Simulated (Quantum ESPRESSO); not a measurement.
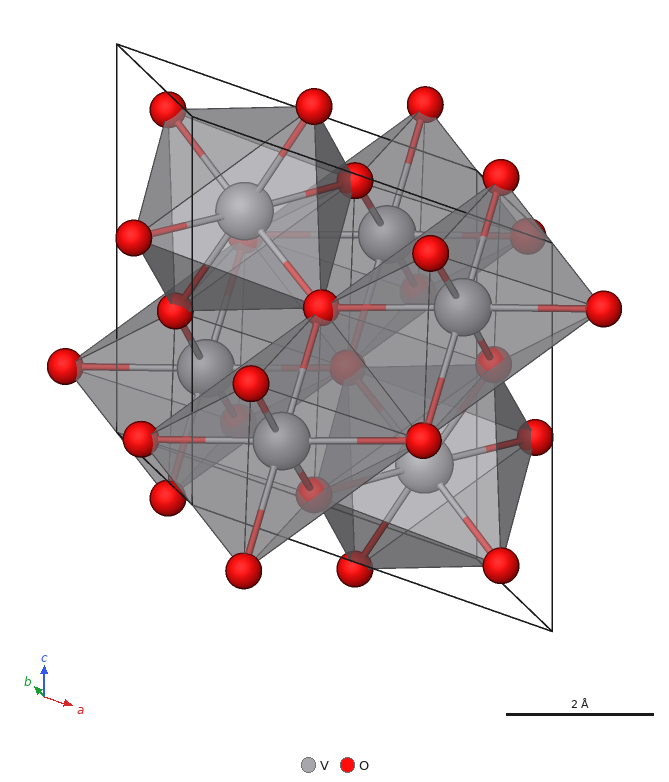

**Figure 1.** The input geometry (polyhedral view of the cell of the calculation, seen slightly off an axis; polyhedra are completed across the faces of the cell).

## Band-structure run, with input and output: VO$_{2}$ (part 1 of 3)

VO$_{2}$ (P2₁/c, 12 atoms in the cell), computed with Kohn-Sham DFT of a periodic cell, r2SCAN, SG15 PBE 1.2 (Quantum ESPRESSO 7.5).

The structure derives from a Materials Project entry. The run did not end well.

### Input
```
&CONTROL
  calculation = 'scf'
  prefix = 'pwscf'
  outdir = './tmp'
  pseudo_dir = './pseudo'
  tprnfor = .true.
  disk_io = 'low'
/
&SYSTEM
  ibrav = 0
  celldm(1) = 8
  nat = 12
  ntyp = 2
  ecutwfc = 88
  nbnd = 67
  input_dft = 'r2scan'
  occupations = 'smearing'
  smearing = 'fd'
  degauss = 0.00367493
  nspin = 2
  starting_magnetization(1) = 0.1538
  starting_magnetization(2) = 0
  nosym = .true.
/
&ELECTRONS
  conv_thr = 1d-08
  electron_maxstep = 120
  mixing_beta = 0.3
/
ATOMIC_SPECIES
V     50.9415 V_ONCV_PBE-1.2.upf
O     15.9990 O_ONCV_PBE-1.2.upf
CELL_PARAMETERS alat
  1.2841834436292   0.0000000000000   0.0000000000000
  0.0000000000000   1.0641416304362   0.0000000000000
 -0.4811246475742   0.0000000000000   1.1899674544997
ATOMIC_POSITIONS crystal
V      0.2491670000    0.0042160000    0.2451840000
V      0.7508330000    0.5042160000    0.2548160000
V      0.7508330000    0.9957840000    0.7548160000
V      0.2491670000    0.4957840000    0.7451840000
O      0.4008060000    0.2986290000    0.1009500000
O      0.5991940000    0.7986290000    0.3990500000
O      0.5991940000    0.7013710000    0.8990500000
O      0.4008060000    0.2013710000    0.6009500000
O      0.1001550000    0.7983150000    0.9009400000
O      0.8998450000    0.2983150000    0.5990600000
O      0.8998450000    0.2016850000    0.0990600000
O      0.1001550000    0.7016850000    0.4009400000
K_POINTS automatic
3 3 3 0 0 0
```

### File bands.in
```
&CONTROL
  calculation = 'bands'
  prefix = 'pwscf'
  outdir = './tmp'
  pseudo_dir = './pseudo'
  disk_io = 'low'
  verbosity = 'high'
/
&SYSTEM
  ibrav = 0
  celldm(1) = 8
  nat = 12
  ntyp = 2
  ecutwfc = 88
  nbnd = 67
  input_dft = 'r2scan'
  occupations = 'smearing'
  smearing = 'fd'
  degauss = 0.00367493
  nspin = 2
  starting_magnetization(1) = 0.1538
  starting_magnetization(2) = 0
  nosym = .true.
/
&ELECTRONS
  conv_thr = 1d-08
  electron_maxstep = 120
  mixing_beta = 0.3
  diago_full_acc = .true.
  startingwfc = 'random'
/
ATOMIC_SPECIES
V     50.9415 V_ONCV_PBE-1.2.upf
O     15.9990 O_ONCV_PBE-1.2.upf
CELL_PARAMETERS alat
  1.2841834436292   0.0000000000000   0.0000000000000
  0.0000000000000   1.0641416304362   0.0000000000000
 -0.4811246475742   0.0000000000000   1.1899674544997
ATOMIC_POSITIONS crystal
V      0.2491670000    0.0042160000    0.2451840000
V      0.7508330000    0.5042160000    0.2548160000
V      0.7508330000    0.9957840000    0.7548160000
V      0.2491670000    0.4957840000    0.7451840000
O      0.4008060000    0.2986290000    0.1009500000
O      0.5991940000    0.7986290000    0.3990500000
O      0.5991940000    0.7013710000    0.8990500000
O      0.4008060000    0.2013710000    0.6009500000
O      0.1001550000    0.7983150000    0.9009400000
O      0.8998450000    0.2983150000    0.5990600000
O      0.8998450000    0.2016850000    0.0990600000
O      0.1001550000    0.7016850000    0.4009400000
K_POINTS crystal
60
 0.0000000000  0.0000000000  0.0000000000 1
-0.0833333333  0.0000000000  0.0000000000 1
-0.1666666667  0.0000000000  0.0000000000 1
-0.2500000000  0.0000000000  0.0000000000 1
-0.3333333333  0.0000000000  0.0000000000 1
-0.4166666667  0.0000000000  0.0000000000 1
-0.5000000000  0.0000000000  0.0000000000 1
-0.5341071000  0.0000000000  0.0909465985 1
-0.5682142001  0.0000000000  0.1818931969 1
-0.6023213001  0.0000000000  0.2728397954 1
-0.6364284002  0.0000000000  0.3637863938 1
-0.5682142001  0.0000000000  0.4318931969 1
-0.5000000000  0.0000000000  0.5000000000 1
-0.5000000000 -0.0714285714  0.5000000000 1
-0.5000000000 -0.1428571429  0.5000000000 1
-0.5000000000 -0.2142857143  0.5000000000 1
-0.5000000000 -0.2857142857  0.5000000000 1
-0.5000000000 -0.3571428571  0.5000000000 1
-0.5000000000 -0.4285714286  0.5000000000 1
-0.5000000000 -0.5000000000  0.5000000000 1
-0.4317857999 -0.5000000000  0.5681068031 1
-0.3635715998 -0.5000000000  0.6362136062 1
-0.2726786999 -0.5000000000  0.6021602046 1
-0.1817857999 -0.5000000000  0.5681068031 1
-0.0908929000 -0.5000000000  0.5340534015 1
 0.0000000000 -0.5000000000  0.5000000000 1
 0.0000000000 -0.4375000000  0.5000000000 1
 0.0000000000 -0.3750000000  0.5000000000 1
 0.0000000000 -0.3125000000  0.5000000000 1
 0.0000000000 -0.2500000000  0.5000000000 1
 0.0000000000 -0.1875000000  0.5000000000 1
 0.0000000000 -0.1250000000  0.5000000000 1
 0.0000000000 -0.0625000000  0.5000000000 1
 0.0000000000  0.0000000000  0.5000000000 1
-0.0908929000  0.0000000000  0.5340534015 1
-0.1817857999  0.0000000000  0.5681068031 1
-0.2726786999  0.0000000000  0.6021602046 1
-0.3635715998  0.0000000000  0.6362136062 1
-0.6364284002 -0.5000000000  0.3637863938 1
-0.6023213001 -0.5000000000  0.2728397954 1
-0.5682142001 -0.5000000000  0.1818931969 1
-0.5341071000 -0.5000000000  0.0909465985 1
-0.5000000000 -0.5000000000  0.0000000000 1
-0.4285714286 -0.5000000000  0.0000000000 1
-0.3571428571 -0.5000000000  0.0000000000 1
-0.2857142857 -0.5000000000  0.0000000000 1
-0.2142857143 -0.5000000000  0.0000000000 1
-0.1428571429 -0.5000000000  0.0000000000 1
-0.0714285714 -0.5000000000  0.0000000000 1
 0.0000000000 -0.5000000000  0.0000000000 1
-0.5000000000  0.0000000000  0.0000000000 1
-0.5000000000 -0.0555555556  0.0000000000 1
-0.5000000000 -0.1111111111  0.0000000000 1
-0.5000000000 -0.1666666667  0.0000000000 1
-0.5000000000 -0.2222222222  0.0000000000 1
-0.5000000000 -0.2777777778  0.0000000000 1
-0.5000000000 -0.3333333333  0.0000000000 1
-0.5000000000 -0.3888888889  0.0000000000 1
-0.5000000000 -0.4444444444  0.0000000000 1
-0.5000000000 -0.5000000000  0.0000000000 1
```

Run on 2 threads of Arm Neoverse V1, 24 GiB of memory available, shared host.

Launched with:
```bash
OMP_NUM_THREADS=1 mpirun -n 2 pw.x -nk 2 -in pw.in > pw.out
OMP_NUM_THREADS=1 mpirun -n 2 pw.x -nk 2 -in bands.in > bands.out
```

### Log
```
This program is part of the open-source Quantum ESPRESSO suite
     for quantum simulation of materials; please cite
         "P. Giannozzi et al., J. Phys.:Condens. Matter 21 395502 (2009);
         "P. Giannozzi et al., J. Phys.:Condens. Matter 29 465901 (2017);
         "P. Giannozzi et al., J. Chem. Phys. 152 154105 (2020);
          URL
     in publications or presentations arising from this work. More details at

     IMPORTANT: XC functional enforced from input :
     Exchange-correlation= R2SCAN
                           (   0   0   0   0   0 497 498)
     Any further DFT definition will be discarded
     Please, verify this is what you really want

     K-points division:     npool     =       2
     Subspace diagonalization in iterative solution of the eigenvalue problem:
     a serial algorithm will be used

     G-vector sticks info
     --------------------
     sticks:   dense  smooth     PW     G-vecs:    dense   smooth      PW
     Sum        2455    2455    671                93007    93007   13261

     Using Slab Decomposition

     bravais-lattice index     =            0
     lattice parameter (alat)  =       8.0000  a.u.
     unit-cell volume          =     832.5907 (a.u.)^3
     number of atoms/cell      =           12
     number of atomic types    =            2
     number of electrons       =       100.00
     number of Kohn-Sham states=           67
     kinetic-energy cutoff     =      88.0000  Ry
     charge density cutoff     =     352.0000  Ry
     scf convergence threshold =      1.0E-08
     mixing beta               =       0.3000
     number of iterations used =            8  plain     mixing
     Exchange-correlation= R2SCAN
                           (   0   0   0   0   0 497 498)

     celldm(1)=   8.000000  celldm(2)=   0.000000  celldm(3)=   0.000000
     celldm(4)=   0.000000  celldm(5)=   0.000000  celldm(6)=   0.000000

     crystal axes: (cart. coord. in units of alat)
               a(1) = (   1.284183   0.000000   0.000000 )
               a(2) = (   0.000000   1.064142   0.000000 )
               a(3) = (  -0.481125   0.000000   1.189967 )

     reciprocal axes: (cart. coord. in units 2 pi/alat)
               b(1) = (  0.778705 -0.000000  0.314844 )
               b(2) = (  0.000000  0.939725 -0.000000 )
               b(3) = (  0.000000  0.000000  0.840359 )

     PseudoPot. # 1 for V  read from file:
     V_ONCV_PBE-1.2.upf
     Pseudo is Norm-conserving, Zval = 13.0
     Generated using ONCVPSP code by D. R. Hamann
     Using radial grid of  602 points,  6 beta functions with:
                l(1) =   0
                l(2) =   0
                l(3) =   1
                l(4) =   1
                l(5) =   2
                l(6) =   2

     PseudoPot. # 2 for O  read from file:
     O_ONCV_PBE-1.2.upf
     Pseudo is Norm-conserving, Zval =  6.0
     Generated using ONCVPSP code by D. R. Hamann
     Using radial grid of  602 points,  4 beta functions with:
                l(1) =   0
                l(2) =   0
                l(3) =   1
                l(4) =   1

     atomic species   valence    mass     pseudopotential
     V                13.00    50.94150     V ( 1.00)
     O                 6.00    15.99900     O ( 1.00)

     Starting magnetic structure
     atomic species   magnetization
     V               0.154
     O               0.000

     No symmetry found

   Cartesian axes

     site n.     atom                  positions (alat units)
         1        V      tau(   1) = (   0.2020121   0.0044864   0.2917610  )
         2        V      tau(   2) = (   0.8416090   0.5365572   0.3032227  )
         3        V      tau(   3) = (   0.6010467   1.0596552   0.8982065  )
         4        V      tau(   4) = (  -0.0385503   0.5275844   0.8867447  )
         5        O      tau(   5) = (   0.4661389   0.3177836   0.1201272  )
         6        O      tau(   6) = (   0.5774822   0.8498544   0.4748565  )
         7        O      tau(   7) = (   0.3369199   0.7463581   1.0698402  )
         8        O      tau(   8) = (   0.2255766   0.2142873   0.7151109  )
         9        O      tau(   9) = (  -0.3048470   0.8495202   1.0720893  )
        10        O      tau(  10) = (   0.8673435   0.3174494   0.7128619  )
        11        O      tau(  11) = (   1.1079058   0.2146214   0.1178782  )
        12        O      tau(  12) = (  -0.0642847   0.7466922   0.4771056  )

     number of k points=    14  Fermi-Dirac smearing, width (Ry)=  0.0037
                       cart. coord. in units 2pi/alat
        k(    1) = (   0.0000000   0.0000000   0.0000000), wk =   0.0370370
        k(    2) = (   0.0000000   0.0000000   0.2801197), wk =   0.0740741
        k(    3) = (   0.0000000   0.3132415   0.0000000), wk =   0.0740741
        k(    4) = (   0.0000000   0.3132415   0.2801197), wk =   0.0740741
        k(    5) = (   0.0000000   0.3132415  -0.2801197), wk =   0.0740741
        k(    6) = (   0.2595683   0.0000000   0.1049480), wk =   0.0740741
        k(    7) = (   0.2595683   0.0000000   0.3850677), wk =   0.0740741
        k(    8) = (   0.2595683   0.0000000  -0.1751717), wk =   0.0740741
        k(    9) = (   0.2595683   0.3132415   0.1049480), wk =   0.0740741
        k(   10) = (   0.2595683   0.3132415   0.3850677), wk =   0.0740741
        k(   11) = (   0.2595683   0.3132415  -0.1751717), wk =   0.0740741
        k(   12) = (   0.2595683  -0.3132415   0.1049480), wk =   0.0740741
        k(   13) = (   0.2595683  -0.3132415   0.3850677), wk =   0.0740741
        k(   14) = (   0.2595683  -0.3132415  -0.1751717), wk =   0.0740741

     Dense  grid:    93007 G-vectors     FFT dimensions: (  64,  54,  64)

     WARNING: libxc functional with ID  497 depends
      on external parameters: check the user_guide of
      QE if you need to modify them or to check their
      default values.

     WARNING: libxc functional with ID  498 depends
      on external parameters: check the user_guide of
      QE if you need to modify them or to check their
      default values.
     Generating pointlists ...
     new r_m :   0.1833 (alat units)  1.4661 (a.u.) for type    1
     new r_m :   0.1833 (alat units)  1.4661 (a.u.) for type    2

     Initial potential from superposition of free atoms

     starting charge      99.6525, renormalised to     100.0000
     Starting wfcs are random

     Self-consistent Calculation

     iteration #  1     ecut=    88.00 Ry     beta= 0.30
     Davidson diagonalization with overlap
     ethr =  1.00E-02,  avg # of iterations = 14.8

     total energy              =    -824.27505792 Ry
     estimated scf accuracy    <      68.27080428 Ry

     total magnetization       =     4.00 Bohr mag/cell
     absolute magnetization    =     4.69 Bohr mag/cell

     iteration #  2     ecut=    88.00 Ry     beta= 0.30
     Davidson diagonalization with overlap
     ethr =  1.00E-02,  avg # of iterations =  1.6

     total energy              =    -825.31580272 Ry
     estimated scf accuracy    <      20.74006750 Ry

     total magnetization       =     4.00 Bohr mag/cell
     absolute magnetization    =     6.47 Bohr mag/cell

     iteration #  3     ecut=    88.00 Ry     beta= 0.30
     Davidson diagonalization with overlap
     ethr =  1.00E-02,  avg # of iterations =  1.0

     total energy              =    -825.48771921 Ry
     estimated scf accuracy    <       8.32606554 Ry

     total magnetization       =     4.00 Bohr mag/cell
     absolute magnetization    =     5.75 Bohr mag/cell

     iteration #  4     ecut=    88.00 Ry     beta= 0.30
     Davidson diagonalization with overlap
     ethr =  8.33E-03,  avg # of iterations =  1.1

     total energy              =    -825.49412849 Ry
     estimated scf accuracy    <       7.37102656 Ry

     total magnetization       =     4.00 Bohr mag/cell
     absolute magnetization    =     5.99 Bohr mag/cell

     iteration #  5     ecut=    88.00 Ry     beta= 0.30
     Davidson diagonalization with overlap
     ethr =  7.37E-03,  avg # of iterations =  1.3

     total energy              =    -825.62324437 Ry
     estimated scf accuracy    <       0.92784196 Ry

     total magnetization       =     4.00 Bohr mag/cell
     absolute magnetization    =     6.43 Bohr mag/cell

     iteration #  6     ecut=    88.00 Ry     beta= 0.30
     Davidson diagonalization with overlap
     ethr =  9.28E-04,  avg # of iterations =  1.4

     total energy              =    -825.62176048 Ry
     estimated scf accuracy    <       0.18354990 Ry

     total magnetization       =     4.00 Bohr mag/cell
     absolute magnetization    =     6.42 Bohr mag/cell

     iteration #  7     ecut=    88.00 Ry     beta= 0.30
     Davidson diagonalization with overlap
     ethr =  1.84E-04,  avg # of iterations =  2.4

     total energy              =    -825.63128015 Ry
     estimated scf accuracy    <       0.03666433 Ry

     total magnetization       =     4.00 Bohr mag/cell
     absolute magnetization    =     6.18 Bohr mag/cell

     iteration #  8     ecut=    88.00 Ry     beta= 0.30
     Davidson diagonalization with overlap
     ethr =  3.67E-05,  avg # of iterations =  6.8

     total energy              =    -825.63474785 Ry
     estimated scf accuracy    <       0.02138270 Ry

     total magnetization       =     4.00 Bohr mag/cell
     absolute magnetization    =     6.17 Bohr mag/cell

     iteration #  9     ecut=    88.00 Ry     beta= 0.30
     Davidson diagonalization with overlap
     ethr =  2.14E-05,  avg # of iterations =  1.8

     total energy              =    -825.63798513 Ry
     estimated scf accuracy    <       0.03048570 Ry

     total magnetization       =     4.00 Bohr mag/cell
     absolute magnetization    =     6.25 Bohr mag/cell

     iteration # 10     ecut=    88.00 Ry     beta= 0.30
     Davidson diagonalization with overlap
     ethr =  2.14E-05,  avg # of iterations =  1.0

     total energy              =    -825.63649635 Ry
     estimated scf accuracy    <       0.03449363 Ry

     total magnetization       =     4.00 Bohr mag/cell
     absolute magnetization    =     6.28 Bohr mag/cell

     iteration # 11     ecut=    88.00 Ry     beta= 0.30
     Davidson diagonalization with overlap
     ethr =  2.14E-05,  avg # of iterations =  1.0

     total energy              =    -825.63866083 Ry
     estimated scf accuracy    <       0.00431881 Ry

     total magnetization       =     4.00 Bohr mag/cell
     absolute magnetization    =     6.16 Bohr mag/cell

     iteration # 12     ecut=    88.00 Ry     beta= 0.30
     Davidson diagonalization with overlap
     ethr =  4.32E-06,  avg # of iterations =  2.5

     total energy              =    -825.63931782 Ry
     estimated scf accuracy    <       0.00402777 Ry
```

The r2SCAN band structure behind this (12 atoms in its input) lasted 36 min of wall time on 2 MPI ranks of Arm Neoverse V1. The machine was shared with other jobs.
